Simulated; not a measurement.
Single-point calculation of Al

Al (slab, 8 atoms in the cell), computed with DFT, r2SCAN, plane waves, norm-conserving potentials, no spin polarisation.

The structure derives from a Materials Project entry.

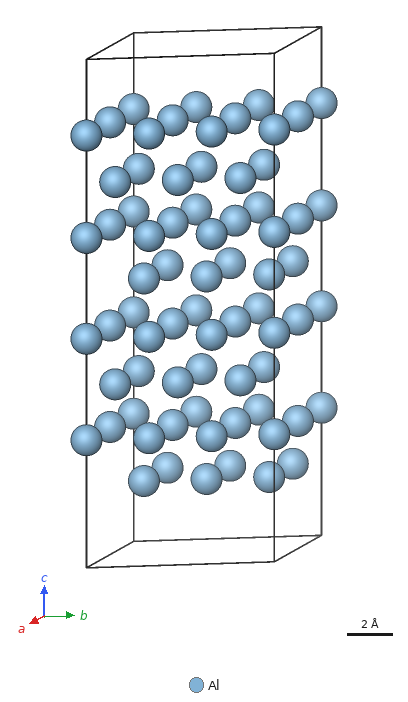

Fig. 1: The structure as given in the input (spheres-only view of the 2 × 3 repeat of the cell, with the vacuum cut short, seen slightly off an axis).

Summary:

| quantity | value |
| --- | --- |
| outcome | converged |
| electrons treated | 24 |
| free energy | −621.7506 eV |
| Fermi energy | 3.253 eV |
| gap on the k-point mesh | none (metallic) |
| largest force (length of the vector) | 0.140 eV/Å |
| hardware | 1 thread of Intel Xeon @ 2.50GHz (Skylake/Cascade Lake), 32 GiB of memory available, shared host |
| wall time | 10 s |
| peak memory | 0.54 GiB |

Notes:

Settings noted for this run: kpoints.mp_grid.grid set to [8, 8, 1] (from [12, 12, 1]); scf.convergence.dr2_threshold set to 1e-05; hamiltonian.pseudopotentials set to {"kind": "nc"}; basis.ecutwfc removed. These settings are looser than, or depart from, a standard set-up, so the numbers are not reference values for this system. Warnings of the run: the SCF threshold is loose for the printed forces.

Input file:
```yaml
crystal:
  lattice:
    - [2.8221979706, 0.0, 0.0]
    - [-1.4110989853, 2.4440951371, 0.0]
    - [0.0, 0.0, 31.2086038337]
  atoms:
    - { symbol: Al, position: [0.3333333333, 0.6666666667, 0.2394216974] }
    - { symbol: Al, position: [0.0, 0.0, 0.3142003937] }
    - { symbol: Al, position: [0.6666666667, 0.3333333333, 0.3887505969] }
    - { symbol: Al, position: [0.0, 0.0, 0.4630052446] }
    - { symbol: Al, position: [0.3333333333, 0.6666666667, 0.5366550585] }
    - { symbol: Al, position: [0.0, 0.0, 0.6110214171] }
    - { symbol: Al, position: [0.6666666667, 0.3333333333, 0.6856518812] }
    - { symbol: Al, position: [0.0, 0.0, 0.7612937106] }
kpoints:
  mp_grid: { grid: [8, 8, 1] }
hamiltonian:
  xc: r2scan
  pseudopotentials: { kind: nc }
scf:
  occupations: { method: gaussian, width: 0.1 }
  convergence: { dr2_threshold: 1.0e-05 }
output:
  forces: true
  eigenvalues: true
efield:
  axis: 3
  dipole_correction: true
  ramp_width: 0.04
```

Run as:
```bash
dft run input.yaml --threads 1 --pin off --max-ram 2560MiB --backend cpu --events-out ev --progress --plain --runs-dir out
```

What the program printed:
```
Warning: scf.convergence.dr2_threshold = 1e-5 eV is looser than this run's default, which is 1e-7 eV or tighter. The error in the forces grows as the threshold's square root, so leave the key out unless less accurate forces are enough
Engine: dft, x86_64-unknown-linux-gnu
Pseudopotentials: kind: nc
Pseudopotential: Al, nc, valence charge 3, recommended cutoff 310 eV (normal), Al.nc.paw
Functional definition: r2SCAN
  parameter k0 = 0.174
  parameter k1 = 0.065
  parameter a1 = 4.9479
  exchange = r2scan_x(k0 = k0, k1 = k1, a1 = a1)
  correlation = r2scan_c
Crystal: 8 atoms, lattice volume = 215.268 Å³
Basis set: ecut = 310 eV, 2579 PW (Γ), exchange–correlation on 72×72×720 points (64 copies of the dense FFT grid, shifted against one another)
Bands: 20, of which v1, the nominal top of the filled ones, is band 12 counted from 1 (11 counted from 0)
Symmetry: 6 space group operations
Space group: P3m1 (ITA 156), of the structure as read, at distance tolerance 6.0e-5 Å
k-points: 10 of 64 (time reversal used)
Non-local potential: Al, projectors of the file, l = 0: 2, l = 1: 2, l = 2: 2, l = 3: 1
Initial density: superposition of atomic densities (neutral atoms: chi_scale 0, normalization atom)
Initial wavefunctions: pseudopotential atomic-orbital guess
Functional: x = r2scan, c = r2scan; τ floored in thin density (d = 2e-4 eV/Å³)
SCF iter   1: F=—  HF=-622.105554 eV  |F-HF|=—  |Δ(HF+E_count)|=         —  Δρ=1.92e-2  dr2=1.09e1  dr2_τ=2.66e-2  ethr=3.10e-3  p=-0.000 e·Å  D=-4.27e-8 V/Å  ΔV_dip=0.00 eV  dr2_dipole=1.02e-3  V_vac-E_F(+/−)=6.94/6.94 eV  ⟨swp⟩=9.5  Hψ=1415  notcnv=0
efield: sawtooth ramp at fractional position 0.9804 (placed from the atoms, in the widest stretch of the axis that holds none; the zero of the levels goes with the place), width 0.0400; the density the first Hamiltonian is built on has a dipole p = -0.000 e·Å; the dipole correction subtracts the counter field D = -4.27e-8 V/Å, which shifts the + side's vacuum level by +0.00 eV against the − side's; the planar-averaged density in the ramp window peaks in size at 2.1e-7 e/Å³
preconditioner: auto → LDOS  [metal: Δε(μ)=0.093 eV  Ē_g=7.685 eV  σ=0.100 eV  W_gap=0.41  n_scr=18 (ndim 8)  ℏωp=12.4 eV  f_vac=0.317  D(μ)=4.50/eV (n_scr^D=18)  β→1.0]
SCF iter   2: F=—  HF=-621.760972 eV  |F-HF|=—  |Δ(HF+E_count)|=   3.45e-1  Δρ=5.96e-3  dr2=3.41e-1  dr2_τ=8.02e-4  ethr=3.10e-3  p=0.003 e·Å  D=2.12e-3 V/Å  ΔV_dip=-0.07 eV  dr2_dipole=2.82e-2  V_vac-E_F(+/−)=4.21/4.28 eV  ⟨swp⟩=2.5  Hψ=384  notcnv=0  defer=26
SCF iter   3: F=—  HF=-621.750161 eV  |F-HF|=—  |Δ(HF+E_count)|=   1.08e-2  Δρ=1.09e-3  dr2=1.22e-2  dr2_τ=2.82e-5  ethr=1.42e-3  p=0.004 e·Å  D=3.73e-3 V/Å  ΔV_dip=-0.12 eV  dr2_dipole=4.45e-3  V_vac-E_F(+/−)=4.10/4.21 eV  ⟨swp⟩=2.5  Hψ=231  notcnv=0  defer=26
SCF iter   4: F=—  HF=-621.750640 eV  |F-HF|=—  |Δ(HF+E_count)|=   4.79e-4  Δρ=2.85e-4  dr2=2.32e-3  dr2_τ=2.17e-6  ethr=5.08e-5  p=0.001 e·Å  D=5.52e-4 V/Å  ΔV_dip=-0.02 eV  dr2_dipole=2.10e-3  V_vac-E_F(+/−)=4.14/4.15 eV  ⟨swp⟩=2.6  Hψ=289  notcnv=0  defer=26
SCF iter   5: F=—  HF=-621.750595 eV  |F-HF|=—  |Δ(HF+E_count)|=   4.51e-5  Δρ=6.82e-5  dr2=5.06e-5  dr2_τ=1.05e-7  ethr=9.68e-6  p=0.002 e·Å  D=1.45e-3 V/Å  ΔV_dip=-0.05 eV  dr2_dipole=1.36e-7  V_vac-E_F(+/−)=4.13/4.18 eV  ⟨swp⟩=1.1  Hψ=207  notcnv=0  defer=26
iter 6 met the thresholds in force, and the SCF goes on: an eigenvalue changes by 20.56 meV, over its tolerance of 11.00 meV (output.eigenvalues, Limitations)
SCF iter   6: F=-621.750587 eV  HF=-621.750597 eV  |F-HF|=9.39e-6  |Δ(HF+E_count)|=   1.38e-6  Δρ=1.53e-5  dr2=7.61e-6  dr2_τ=1.22e-8  ethr=4.17e-8  p=0.002 e·Å  D=1.39e-3 V/Å  ΔV_dip=-0.04 eV  dr2_dipole=2.30e-6  V_vac-E_F(+/−)=4.13/4.17 eV  ⟨swp⟩=16.7  Hψ=1487  notcnv=0
iter 7 met the thresholds in force, and the SCF goes on: an eigenvalue changes by 14.14 meV, over its tolerance of 10.12 meV (output.eigenvalues, Limitations)
SCF iter   7: F=-621.750594 eV  HF=-621.750596 eV  |F-HF|=2.52e-6  |Δ(HF+E_count)|=   1.94e-7  Δρ=5.20e-6  dr2=1.46e-6  dr2_τ=5.74e-10  ethr=3.17e-8  p=0.002 e·Å  D=1.36e-3 V/Å  ΔV_dip=-0.04 eV  dr2_dipole=1.13e-6  V_vac-E_F(+/−)=4.13/4.17 eV  ⟨swp⟩=4.8  Hψ=719  notcnv=0
Mixer restart at iter 7: flushing history
SCF iter   8: F=-621.682140 eV  HF=-621.750998 eV  |F-HF|=6.89e-2  |Δ(HF+E_count)|=   4.02e-4  Δρ=3.10e-4  dr2=3.45e-2  dr2_τ=2.35e-6  ethr=6.09e-9  p=0.003 e·Å  D=2.73e-3 V/Å  ΔV_dip=-0.09 eV  dr2_dipole=3.45e-2  V_vac-E_F(+/−)=4.11/4.20 eV  ⟨swp⟩=2.0  Hψ=253  notcnv=0  κ⁻¹=1.0e0(r=1)
SCF iter   9: F=-621.750520 eV  HF=-621.750599 eV  |F-HF|=7.85e-5  |Δ(HF+E_count)|=   4.00e-4  Δρ=2.25e-5  dr2=7.36e-5  dr2_τ=1.15e-8  ethr=6.09e-9  p=0.002 e·Å  D=1.32e-3 V/Å  ΔV_dip=-0.04 eV  dr2_dipole=5.96e-6  V_vac-E_F(+/−)=4.13/4.17 eV  ⟨swp⟩=1.9  Hψ=241  notcnv=0  κ⁻¹=2.9e-4(r=2)
SCF iter  10: F=-621.750585 eV  HF=-621.750597 eV  |F-HF|=1.15e-5  |Δ(HF+E_count)|=   1.89e-6  Δρ=1.07e-5  dr2=1.17e-5  dr2_τ=2.89e-9  ethr=6.09e-9  p=0.002 e·Å  D=1.37e-3 V/Å  ΔV_dip=-0.04 eV  dr2_dipole=1.84e-8  V_vac-E_F(+/−)=4.13/4.17 eV  ⟨swp⟩=1.9  Hψ=201  notcnv=0  κ⁻¹=1.5e-5(r=3)
SCF iter  11: F=-621.750594 eV  HF=-621.750596 eV  |F-HF|=2.90e-6  |Δ(HF+E_count)|=   2.96e-7  Δρ=6.25e-6  dr2=2.82e-6  dr2_τ=8.49e-10  ethr=6.09e-9  p=0.002 e·Å  D=1.41e-3 V/Å  ΔV_dip=-0.04 eV  dr2_dipole=1.57e-7  V_vac-E_F(+/−)=4.13/4.17 eV  ⟨swp⟩=6.2  Hψ=642  notcnv=0
SCF 1 converged in 11 iterations: F = -621.750594 eV  dr2 = 2.82e-6
SCF converged after 11 iterations
an eigenvalue changed by more than its tolerance at an iteration that met the thresholds in force, so the SCF went on 2 times, its first undamped step at iteration 7: the last check found none over its tolerance
Free energy (F): -621.750594 eV
Harris-Foulkes:  -621.750596 eV  (|F-HF|=2.90e-6)
Internal energy: -621.735695 eV  (E = F + TS)
E sigma→0 (E₀):  -621.743144 eV
Entropy (-TS):   -0.014899 eV (-1.862 meV/atom)
Fermi energy:    3.252702 eV
Dipole field:    D = 0.000896 V/Å  (p = 0.001066 e·Å, saw-weighted, corrected)
Work function:   Φ+ = 4.1352 eV   Φ− = 4.1632 eV
Levels:          The Fermi level and band energies are counted from a zero that moves with the ramp; work functions are not
--- Per-component energies (eV) ---
  E_band       = -32.305363
  E_kinetic    = 186.352961
  E_local      = -6389.826978  (includes V_loc(G=0)·N_el)
  E_nonlocal   = 62.010624
  E_hartree    = 3175.983424
  E_xc         = -354.611805
  E_vxc        = -252.887217  (∫ρ·V_xc dr)
  E_vtau       = 10.125852  (kinetic-family band-sum trace: ∫τ·v_τ [+ j·A + Jᵃ·Aᵃ] dr)
  E_efield     = 0.000000  (sawtooth field / dipole correction)
  E_vefield    = 0.000241  (∫n·V_field dr)
  E_ewald      = 2698.356079
  E_smearing   = -0.014899  (= −TS)
  E_closure    = -0.000000  (closes the sum)
  Σ components = -621.750594   (vs F -621.750594, Δ=0.00e0)
--- Forces (eV/Å), atoms counted from 1 ---
  atom   1  Al     0.00000000    -0.00000000     0.00092773
  atom   2  Al     0.00000000     0.00000000     0.06406037
  atom   3  Al    -0.00000000     0.00000000    -0.06368275
  atom   4  Al    -0.00000000     0.00000000    -0.05537678
  atom   5  Al    -0.00000000    -0.00000000     0.07292461
  atom   6  Al     0.00000000    -0.00000000     0.05186811
  atom   7  Al     0.00000000     0.00000000    -0.13979848
  atom   8  Al     0.00000000    -0.00000000     0.06926922
  max |Σ_I F_I| component: 1.92e-4 eV/Å
--- Band table (eV; the first three rows and the last of 10) ---
  k-point 0: bands = ["-8.6441", "-8.3110", "-7.8115", "-7.1065", "-6.2252", "-5.1302", "-3.8912", "-2.3750", "-1.1221", "0.7147", "2.4721", "4.2750", "5.9327", "7.1425", "7.4390", "8.7503", "8.7650", "10.8488", "10.8692", "13.3298"]
  k-point 1: bands = ["-8.2330", "-7.9007", "-7.4025", "-6.6992", "-5.8201", "-4.7277", "-3.4916", "-1.9768", "-0.7342", "1.0990", "2.8490", "4.6422", "6.2932", "7.5089", "7.8196", "9.0769", "9.1188", "10.6046", "10.7209", "11.0938"]
  k-point 2: bands = ["-7.0074", "-6.6772", "-6.1828", "-5.4849", "-4.6128", "-3.5290", "-2.3038", "-0.8016", "0.4249", "2.2151", "3.8882", "5.3517", "5.7777", "6.1956", "6.6832", "6.8660", "7.6256", "7.9524", "8.7683", "8.8855"]
  k-point 9: bands = ["-1.0699", "-1.0493", "-0.7918", "-0.7065", "-0.3211", "-0.2825", "0.2869", "0.3302", "1.3168", "1.4280", "1.9082", "2.0701", "2.1888", "2.4311", "3.1215", "3.5015", "3.7644", "4.0791", "4.5013", "5.4652"]
```
